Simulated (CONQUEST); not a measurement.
# TiAl: 7 runs along one coordinate

System: TiAl (Pm-3m, 2 atoms in the cell).
Method: Kohn-Sham DFT of a periodic cell, PBEsol, PseudoDojo NC PBEsol, no spin polarisation (CONQUEST 1.3).

The 7 runs differ only in the geometry, by an even scaling of the cell at fixed fractional positions. The structure derives from a Materials Project entry.

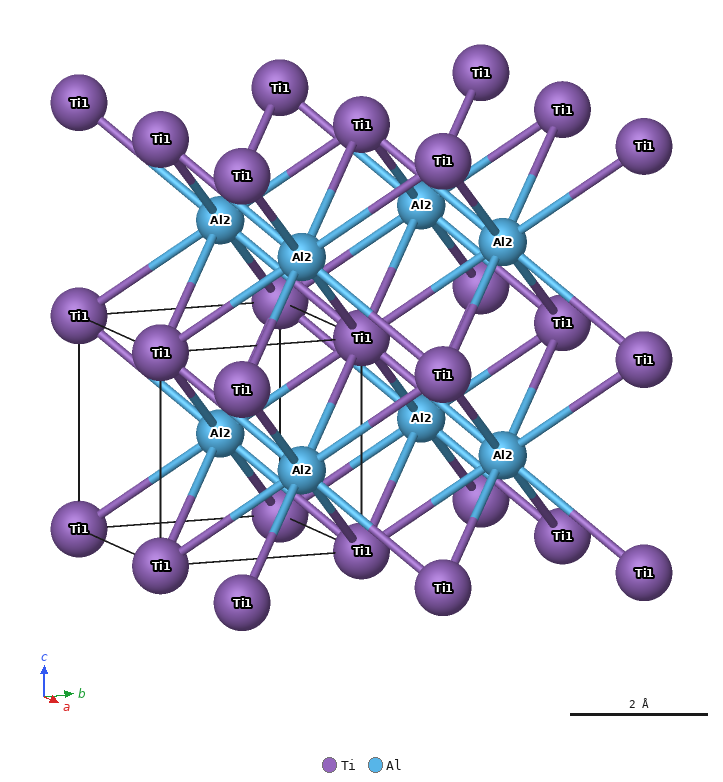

Figure 1. The structure of run 4 (ball-and-stick view of the cell of the calculation, repeated 2 × 2 × 2, seen slightly off an axis; atoms are numbered from 1 in the order of the input).

### Input of run 4
```
IO.Title TiAl
IO.Coordinates coords.dat
IO.FractionalAtomicCoords T
IO.Iprint 2
IO.Iprint_init 1
General.NumberOfSpecies 2
General.PseudopotentialType hamann
AtomMove.TypeOfRun static
AtomMove.FullStress T
Grid.PointsAlongX 36
Grid.PointsAlongY 36
Grid.PointsAlongZ 36
DM.SolutionMethod diagon
Diag.MPMesh T
Diag.GammaCentred T
Diag.MPMeshX 8
Diag.MPMeshY 8
Diag.MPMeshZ 8
Diag.kT 0.00183747
minE.SCTolerance 1e-6
SC.MaxIters 100
IO.AtomChargeOutput T
%block ChemicalSpeciesLabel
1 47.880 Ti
2 26.980 Al
%endblock
```

Command:
```bash
OMP_NUM_THREADS=1 Conquest
```

Lattice vectors (Å) and fractional positions of run 4:
```
   3.179064    0.000000    0.000000
   0.000000    3.179064    0.000000
   0.000000    0.000000    3.179064
Ti  0.000000  0.000000  0.000000
Al  0.500000  0.500000  0.500000
```

Run 2 has the same physical settings and fractional positions; its lattice vectors (Å) are:
```
   3.136098    0.000000    0.000000
   0.000000    3.136098    0.000000
   0.000000    0.000000    3.136098
```

### Results, with one run withheld

| run | volume per atom (Å³) | free energy per atom, from the lowest run given (meV) | pressure (GPa) |
| --- | --- | --- | --- |
| 1 | 15.101 | 19.50 | 7.08 |
| 2 | 15.422 | ? | ? |
| 3 | 15.743 | 1.52 | 1.95 |
| 4 | 16.065 | 0.00 | −0.25 |
| 5 | 16.386 | 2.72 | −2.35 |
| 6 | 16.707 | 9.55 | −4.32 |
| 7 | 17.028 | 20.03 | −6.07 |

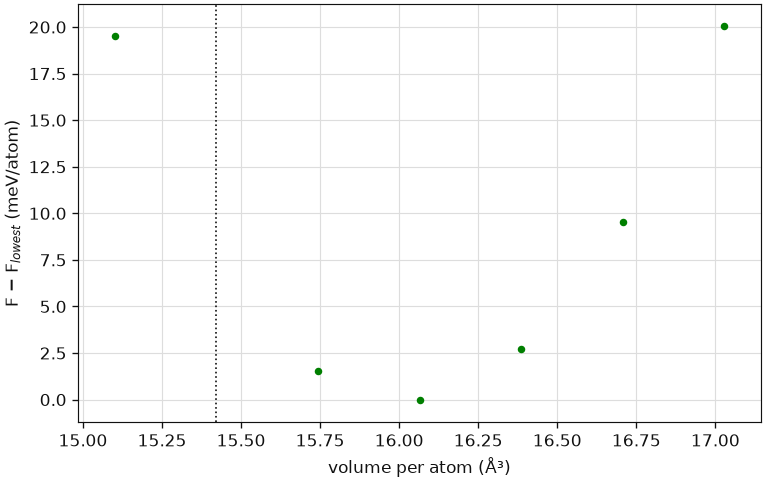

Figure 2. Free energy per atom of the runs given; the dotted line marks run 2.

Fit the runs given and predict run 2.

A cubic polynomial in V^(−2/3) (the Birch–Murnaghan form), fitted to the 6 runs given, misses them by at most 0.05 meV per atom. With x = V^(−2/3) − 0.15651 Å⁻², it reads F = 0.28606 − 878.72 x + 5.0349e+05 x² − 1.0133e+06 x³ (meV per atom). At run 2 it gives 7.91 meV per atom, and the run itself gives 7.99. The slope of the fit gives a pressure −dF/dV of 4.44 GPa there, and the run prints 4.44 GPa. The fit has its minimum at 16.016 Å³ per atom, where V d²F/dV² gives 110 GPa: the bulk modulus at this level, since symmetry fixes the shape and the positions.

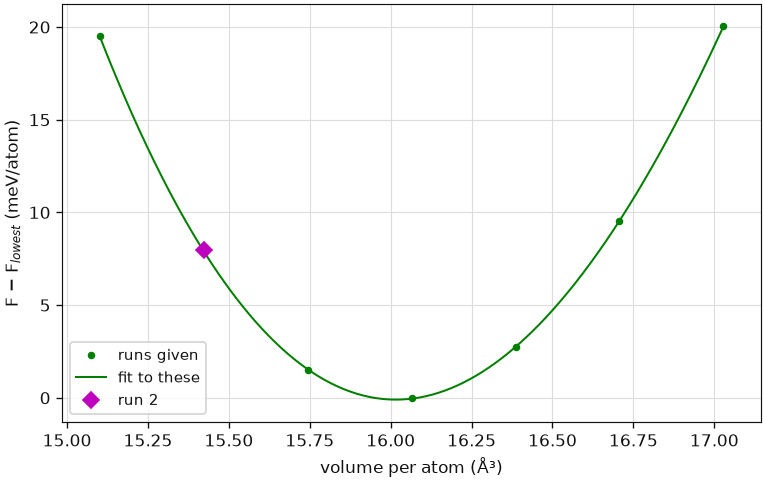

Figure 3. The fit and the withheld run.

### Some lines of the output (run 2)
```
[...]
          DFT Total Energy                 :       -61.622666880036093 Ha
          Free Energy (E-TS)               :       -61.627470754680722 Ha
          DFT Total Energy                 :       -61.625841598772610 Ha
          Free Energy (E-TS)               :       -61.627158404302108 Ha
          DFT Total Energy                 :       -61.626361540820135 Ha
          Free Energy (E-TS)               :       -61.627152269850654 Ha
          DFT Total Energy                 :       -61.626371195444207 Ha
          Free Energy (E-TS)               :       -61.627151961631000 Ha
          DFT Total Energy                 :       -61.626371407003816 Ha
          Free Energy (E-TS)               :       -61.627151212616091 Ha
          DFT Total Energy                 :       -61.626370619193203 Ha
      | Free Energy as E-TS      =       -61.627151212616091 Ha
      |* DFT total energy        =       -61.626370619193203 Ha
    force: Average pressure:      4.44345228 GPa
```

Notes: With a small basis of atomic orbitals these values can differ much from converged plane-wave results.

Timing: 7 timed runs behind this (PBEsol equation of state) needed 2.4 to 2.7 min of wall time each (median 2.6 min), on one thread of Intel Xeon Platinum 8259CL (Skylake/Cascade Lake). The hosts were shared, so the times are rough.
